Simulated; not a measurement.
**Energy of NiSi2 along an even scaling of the cell**

System: NiSi2 (3 atoms in the cell).
Method: Kohn-Sham DFT of a periodic cell, RPBE with D3(BJ), DFT+U, built-in PAW, spin-polarised.

The 7 runs differ only in the geometry, by an even scaling of the cell at fixed fractional positions. The structure derives from an entry of the Crystallography Open Database.

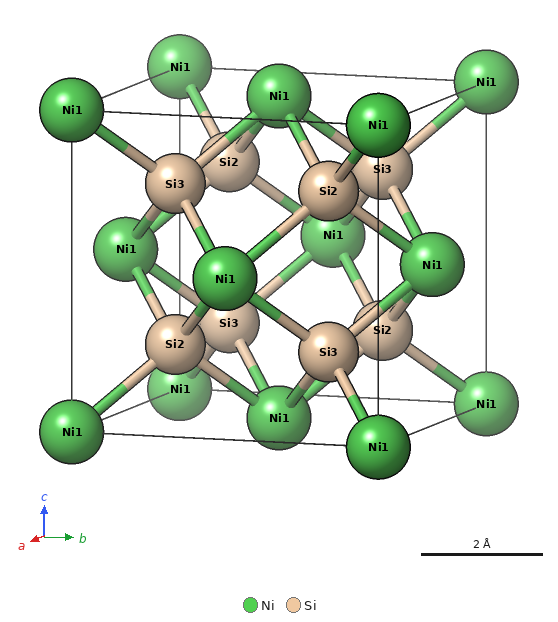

Figure 1. The structure of run 4 (ball-and-stick view of the cell 4 times as large as that of the calculation, set on its symmetry axes, seen slightly off an axis; atoms are numbered from 1 in the order of the input).

**Input of run 4**
```yaml
crystal:
  lattice:
    - [0.0, 2.703, 2.703]
    - [2.703, 0.0, 2.703]
    - [2.703, 2.703, 0.0]
  atoms:
    - { symbol: Ni, position: [0.0, 0.0, 0.0], spin: 1.0 }
    - { symbol: Si, position: [0.75, 0.75, 0.75] }
    - { symbol: Si, position: [0.25, 0.25, 0.25] }
hamiltonian:
  xc: rpbe
  pseudopotentials: { kind: paw }
  dispersion: d3bj
  hubbard:
    sites: [{ species: Ni, l: d, u_eff: 7.0 }]
    projectors: atomic
    double_counting: amf
magnetization:
  spin_polarized: true
kpoints:
  mp_grid: { grid: [9, 9, 9] }
scf:
  occupations: { method: fermi_dirac, width: 0.15 }
output:
  forces: true
  stress: true
  eigenvalues: true
```

Command:
```bash
dft run input.yaml --threads 2 --pin off --max-ram 5120MiB --backend cpu --events-out ev --progress --plain --runs-dir out
```

Run 2 differs from it as follows:
```diff
-    - [0.0, 2.703, 2.703]
-    - [2.703, 0.0, 2.703]
-    - [2.703, 2.703, 0.0]
+    - [0.0, 2.6664684948, 2.6664684948]
+    - [2.6664684948, 0.0, 2.6664684948]
+    - [2.6664684948, 2.6664684948, 0.0]
```

**Results, with one run withheld**

```tsv
run	volume per atom (Å³)	free energy per atom, from the lowest run given (meV)	pressure (GPa)
1	12.376	0.00	−9.84
2	12.639	?	?
3	12.902	42.42	−15.72
4	13.166	70.29	−18.15
5	13.429	101.91	−20.28
6	13.692	136.81	−22.15
7	13.956	174.59	−23.77
```

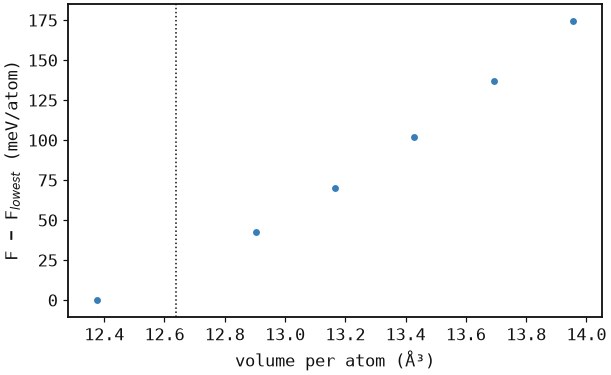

Figure 2. Free energy per atom of the runs given; the dotted line marks run 2.

What should run 2 give?

A cubic polynomial in V^(−2/3) (the Birch–Murnaghan form), fitted to the 6 runs given, misses them by at most 0.05 meV per atom. With x = V^(−2/3) − 0.17871 Å⁻², it reads F = 78.473 − 13004 x + 4.1104e+05 x² + 8.589e+05 x³ (meV per atom). At run 2 it gives 18.78 meV per atom, and the run itself gives 18.80. The slope of the fit gives a pressure −dF/dV of −12.97 GPa there, and the run prints −12.97 GPa. The fit has no minimum inside this range.

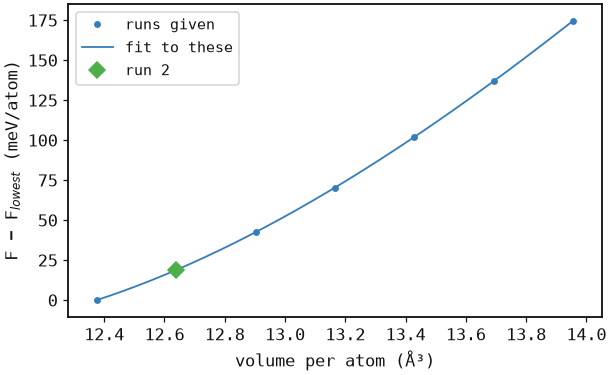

Figure 3. The fit and the withheld run.

**Output, shortened to warnings, some set-up lines, iterations and results (run 2)**
```
WARN: the starting moments were not kept: the SCF closed with an absolute magnetisation of 1.3e-6 μB, where they sum to 1 μB in size (1 site). That is at most 0.1 of that sum. Measured as dr2_m measures the in/out step, that magnetisation stands 2.5e-12 eV from none, at or under the dr2_threshold of 1.0e-7 eV: it is no larger than a step whose dr2_m would equal this threshold. The system may hold …
Basis set: ecut = 420 eV, 725 PW (Γ), exchange–correlation on 54×54×54 points (8 copies of the dense FFT grid, shifted against one another)
Symmetry: 48 space group operations
k-points: 35 of 729
Initial density: superposition of atomic densities (chi_scale 0.1, normalization cell)
[...]
SCF iter   1: F=—  HF=-7130.233697 eV  |F-HF|=—  |Δ(HF+E_count)|=         —  Δρ=1.01e-1 (↑2.86e-2 ↓1.01e-1)  dr2=4.02e0  dr2_m=1.13e0  M=0.142 μB ∫|m|=0.235 μB  β_m=0.30  …
SCF iter   2: F=—  HF=-7129.887166 eV  |F-HF|=—  |Δ(HF+E_count)|=   3.47e-1  Δρ=5.97e-2 (↑5.97e-2 ↓3.43e-2)  dr2=9.01e-1  dr2_m=5.53e-1  M=0.136 μB ∫|m|=0.244 μB  β_m=0.30  …
SCF iter   3: F=—  HF=-7129.784680 eV  |F-HF|=—  |Δ(HF+E_count)|=   1.02e-1  Δρ=4.23e-2 (↑2.96e-2 ↓4.23e-2)  dr2=7.69e-1  dr2_m=3.52e-1  M=0.109 μB ∫|m|=0.192 μB  β_m=0.30  …
SCF iter   4: F=—  HF=-7129.590446 eV  |F-HF|=—  |Δ(HF+E_count)|=   1.94e-1  Δρ=3.26e-2 (↑3.26e-2 ↓1.44e-2)  dr2=1.18e-1  dr2_m=1.86e-1  M=0.103 μB ∫|m|=0.182 μB  β_m=0.30  …
SCF iter   5: F=—  HF=-7129.606570 eV  |F-HF|=—  |Δ(HF+E_count)|=   1.61e-2  Δρ=2.25e-2 (↑2.25e-2 ↓1.51e-2)  dr2=3.03e-2  dr2_m=1.21e-1  M=0.084 μB ∫|m|=0.151 μB  β_m=0.30  …
[... 8 lines ...]
SCF iter  14: F=—  HF=-7129.637258 eV  |F-HF|=—  |Δ(HF+E_count)|=   5.28e-6  Δρ=9.89e-5 (↑6.08e-5 ↓9.89e-5)  dr2=6.43e-6  dr2_m=1.50e-7  M=0.000 μB ∫|m|=0.001 μB  β_m=0.93  …
SCF iter  15: F=-7129.637257 eV  HF=-7129.637257 eV  |F-HF|=9.50e-10  |Δ(HF+E_count)|=   5.56e-7  Δρ=6.65e-6 (↑6.65e-6 ↓2.01e-6)  dr2=1.51e-8  dr2_m=3.34e-9  M=0.000 μB …
SCF iter  16: F=-7129.637257 eV  HF=-7129.637257 eV  |F-HF|=5.35e-10  |Δ(HF+E_count)|=   7.66e-9  Δρ=6.42e-7 (↑5.96e-7 ↓6.42e-7)  dr2=6.88e-10  dr2_m=3.00e-11  M=0.000 μB …
SCF iter  17: F=-7129.637257 eV  HF=-7129.637257 eV  |F-HF|=9.09e-12  |Δ(HF+E_count)|=  7.39e-10  Δρ=4.51e-7 (↑4.51e-7 ↓3.19e-7)  dr2=2.40e-10  dr2_m=2.16e-12  M=-0.000 μB …
SCF 1 converged in 17 iterations: F = -7129.637257 eV  dr2 = 2.40e-10
the search or the solves at the SCF's close seem to have found levels that the self-consistency loop had missed (the run counts 2). By its estimate they hold under 1e-12 electrons; where the run keeps them, the occupations were computed again with them
WARN: the starting moments were not kept: the SCF closed with an absolute magnetisation of 1.3e-6 μB, where they sum to 1 μB in size (1 site). That is at most 0.1 of that sum. Measured as dr2_m measures the in/out step, that magnetisation stands 2.5e-12 eV from none, at or under the dr2_threshold …
SCF converged after 17 iterations
Magnetization: -0.0000 μB (13.0000 up, 13.0000 down)
Absolute magnetization: 0.0000 μB (∫|ρ↑−ρ↓|, with the PAW one-centre terms)
Spin contamination: 0.0000 ħ² per cell (⟨S²⟩ above its minimum at these occupations)
Per-site moments (μB) at R_I (Å): [(-7.853730293818288e-7, 0.9525571501411575), (-5.3466886870315813e-8, 0.9525571501411575), (-5.3466886896943565e-8, 0.9525571501411575)]
Free energy (F): -7129.637257 eV
Harris-Foulkes:  -7129.637257 eV  (|F-HF|=9.09e-12)
Internal energy: -7129.571113 eV  (E = F + TS)
E sigma→0 (E₀):  -7129.604185 eV
Entropy (-TS):   -0.066145 eV (-22.048 meV/atom)
Fermi energy:    14.183449 eV
--- Per-component energies (eV) ---
  E_band       = -329.024262
[...]
```

The program warns: starting moments were lost or changed. Points of doubt noted for this run: forces on files of another functional; state may lie high.

Cost: 7 timed runs behind this (RPBE+D3(BJ)+U single point; inputs of 3 atoms) took 5.7 to 6.5 s of wall time each (median 6 s), on 2 threads of Arm Neoverse N1. The hosts were shared with other jobs. The program was a development build.
